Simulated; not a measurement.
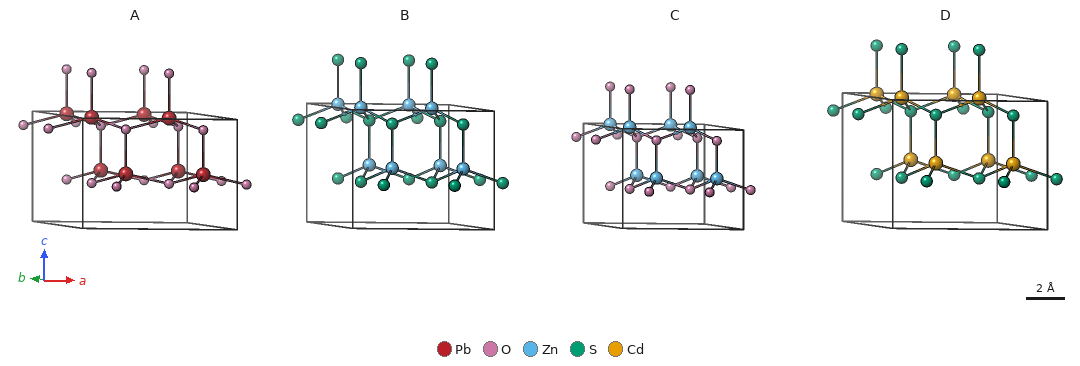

One structure type (space group P6_3mc for the parent) with different elements on its sites, each relaxed in cell and atoms to zero pressure (within 0.1 GPa). The picture is a ball-and-stick view of the cell of the calculation, repeated to show the pattern, seen from a free direction.

These are results of DFT PBE, scalar-relativistic, plane waves, PAW, not measurements. Settings: plane-wave cutoff 420 eV; occupations gaussian; smearing width 0.02 eV; no spin polarisation. The k-mesh is chosen for each cell (6×6×6, 12×12×4, 12×12×6, 6×6×4).

Give the formulas, and rank the crystals by volume per atom, smallest first.

C = ZnO (12.3 Å³), B = ZnS (20.2 Å³), A = PbO (22.4 Å³), D = CdS (26.1 Å³).

Cost: 4 of the runs behind this (PBE cell relaxation; inputs of 4 atoms) took 7.3 to 17 s of wall time each, on 1 to 4 threads of Arm Neoverse V1 or Intel Xeon Platinum 8488C (Sapphire Rapids). The hosts were shared, and the program was a development build.
